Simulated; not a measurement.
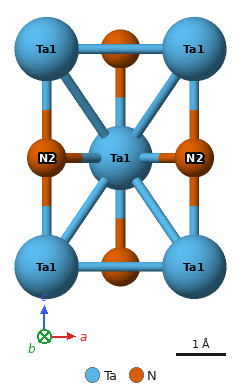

This is the input geometry for a relaxation of solid TaN (set up in I4/mmm). A ball-and-stick model of the conventional cell (2 times the calculation's cell), seen along the b axis. Lengths and directions refer to the drawn axes.

Case: film's bulk on the substrate's plane, third vector and atoms relaxed.

Computed with DFT PBEsol, scalar-relativistic, plane waves, PAW.

Input file:
```yaml
crystal:
  lattice:
    - [3.0358717233, 0.0, 0.0]
    - [0.0, 3.0358717233, 0.0]
    - [1.5179358617, 1.5179358617, 2.2382787808]
  atoms:
    - { symbol: Ta, position: [0.0, 0.0, 0.0] }
    - { symbol: "N", position: [0.5, 0.5, 0.0] }
basis:
  ecutwfc: 420
kpoints:
  mp_grid: { grid: [11, 11, 15] }
hamiltonian:
  xc: pbesol
scf:
  occupations: { method: gaussian, width: 0.1 }
output:
  forces: true
  stress: true
  eigenvalues: true
relax:
  adjacent_minimum: "off"
  f_tol: 0.01
  max_steps: 50
  cell: { fix: [a, b, gamma], stress_tol: 0.1 }
```

Launched with:
```bash
dft run input.yaml --threads 2 --pin off --max-ram 5120MiB --backend cpu --events-out ev --progress --plain --runs-dir out
```

> What does the optimiser find from here?

After 3 accepted moves (5 points after the start) the energy has fallen by 5.2 meV per atom. All forces vanish by symmetry, so only the cell relaxes. The pressure goes from 7.13 to 12.27 GPa. At 2 points the geometry stayed and the basis and grid were re-selected for the new cell (energy shift of 0.4 meV per atom at most each time). The atoms keep their places relative to the cell (all moves are under 0.005 Å). Cell: a = b unchanged at 3.036 Å, c 4.477 → 4.408 Å (−1.5 %). Volume −1.5 %. Among the contacts that change: Ta1–N2 2.238 → 2.204 Å, Ta1–Ta1 3.101 → 3.076 Å. The space group stays I4/mmm (No. 139).

After the run, drawn alike:

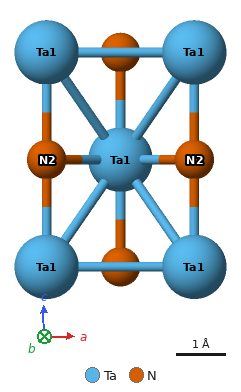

Run time: the PBEsol cell relaxation behind this (2 atoms in its input) took 18 s of wall time on 2 threads of Intel Xeon Platinum 8375C (Ice Lake), with a peak memory of 0.51 GiB. The host was shared, and the program was a development build.
